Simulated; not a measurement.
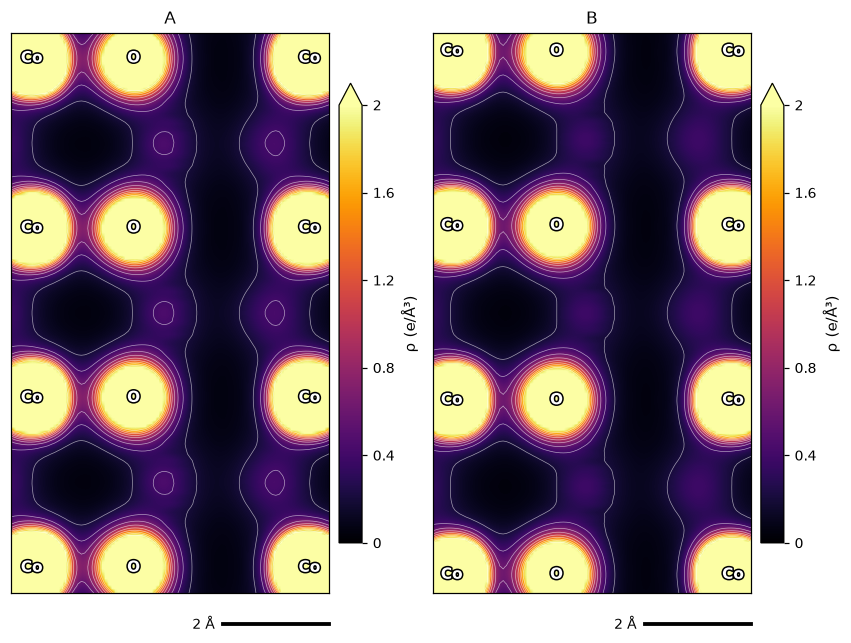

CoO. The valence pseudo-density of two cells that differ in size and shape, on the (11̄0) plane of each (indices in the axes of the calculation cell), at one length scale and on one colour scale; one has 11.6 and the other 12.4 Å³ an atom.

The calculation used DFT PBE+U, scalar-relativistic, plane waves, PAW.

**Which panel shows the smaller cell, and what does the compression change?**

Panel A is the smaller cell, by 6 % in volume. From the larger cell to the smaller, Co–O goes from 1.98 to 1.92 Å, and the density at its midpoint from 0.62 to 0.72 e/Å³; the pressure goes from 0.0 to 10 GPa.

Time and hardware: of two timed runs behind this, the shorter needed 2.2 min of wall time and the longer 8.1 min, on one thread of Intel Xeon at 2.7 GHz. Shared hosts; development build.
